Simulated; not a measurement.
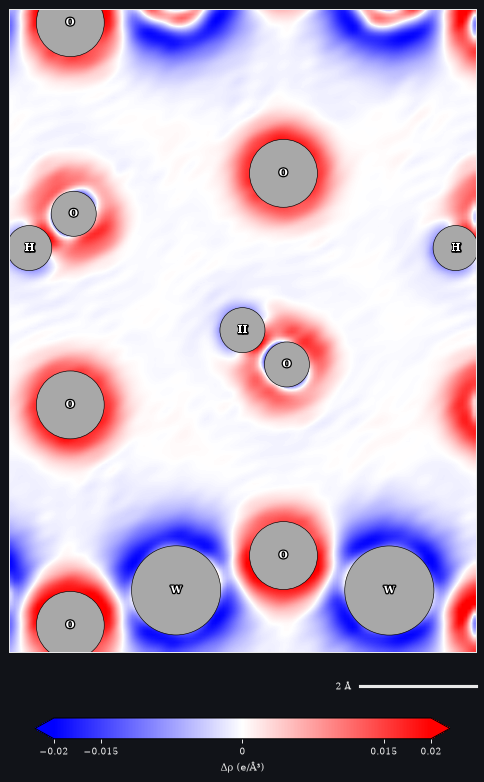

H2W2O7. Difference of the valence pseudo-densities of two functionals at the same geometry, on the (011̄) plane of the calculation cell: one of PBE and r2SCAN less the other.

Both computed with an electronic-structure code (plane waves, PAW), on the same k-point mesh. Grey discs cover the atomic cores.

**Which was subtracted from which, and what does the map show?**

It is r2SCAN less PBE. Against PBE, r2SCAN gives less density around W (−0.008 e/Å³ on average at 1.1 Å from the nucleus), more density around O (+0.012 e/Å³ on average at 0.7 Å from the nucleus) and a change of +0.009 e/Å³ at the midpoint of O–H.

Of two timed runs behind this (inputs of 22 atoms), the shorter took 83 s of wall time and the longer 2.3 min, on one thread of Arm Neoverse V2. The hosts were shared, and the program was a development build.
